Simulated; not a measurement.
Crystal: Al, the end point of a relaxation with DFT PBE, scalar-relativistic, plane waves, PAW; the starting structure was generated, so it need not be a known form of this composition.

```cif
data_structure
_symmetry_space_group_name_H-M 'P6_3/mmc'
_symmetry_Int_Tables_number 194
_cell_length_a 2.8475
_cell_length_b 2.8475
_cell_length_c 4.7416
_cell_angle_alpha 90.000
_cell_angle_beta 90.000
_cell_angle_gamma 120.000
_cell_volume 33.29
loop_
_atom_site_label
_atom_site_type_symbol
_atom_site_symmetry_multiplicity
_atom_site_Wyckoff_symbol
_atom_site_fract_x
_atom_site_fract_y
_atom_site_fract_z
_atom_site_occupancy
Al1 Al 2 d 0.33333 0.66667 0.75000 1
```

What does its first Brillouin zone look like, and which path through it is standard?

Answer. It has a primitive hexagonal lattice (hP; extended symbol hP2). The zone is a hexagonal prism in its combinatorial type: 8 faces (6 with 4 edges, 2 with 6 edges), 18 edges, 12 vertices. Path: Γ–M–K–Γ–A–L–H–A | L–M | H–K.

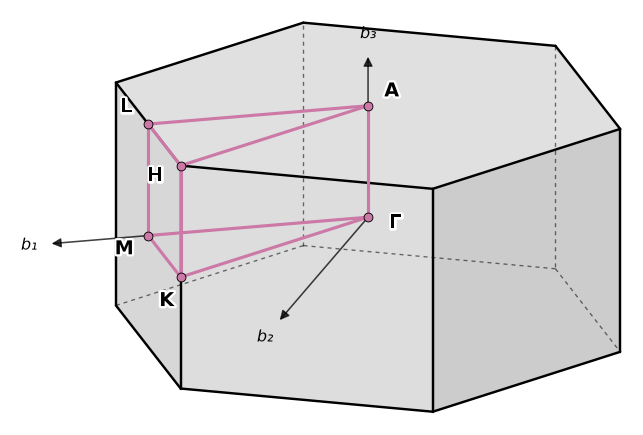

Labels and path follow the convention of Hinuma et al. (2017), as computed by seekpath; the arrows show the directions of the reciprocal primitive vectors b₁, b₂, b₃, in which coordinates are given; lengths include the factor 2π.

```json
{"point": "Γ", "k₁": "0", "k₂": "0", "k₃": "0", "length of k (1/Å)": "0.000"}
{"point": "A", "k₁": "0", "k₂": "0", "k₃": "1/2", "length of k (1/Å)": "0.663"}
{"point": "K", "k₁": "1/3", "k₂": "1/3", "k₃": "0", "length of k (1/Å)": "1.471"}
{"point": "H", "k₁": "1/3", "k₂": "1/3", "k₃": "1/2", "length of k (1/Å)": "1.613"}
{"point": "M", "k₁": "1/2", "k₂": "0", "k₃": "0", "length of k (1/Å)": "1.274"}
{"point": "L", "k₁": "1/2", "k₂": "0", "k₃": "1/2", "length of k (1/Å)": "1.436"}
```

Timing: the PBE cell relaxation behind this (2 atoms in its input) took 8.2 s of wall time on 2 threads (processor not recorded). The program was a development build.
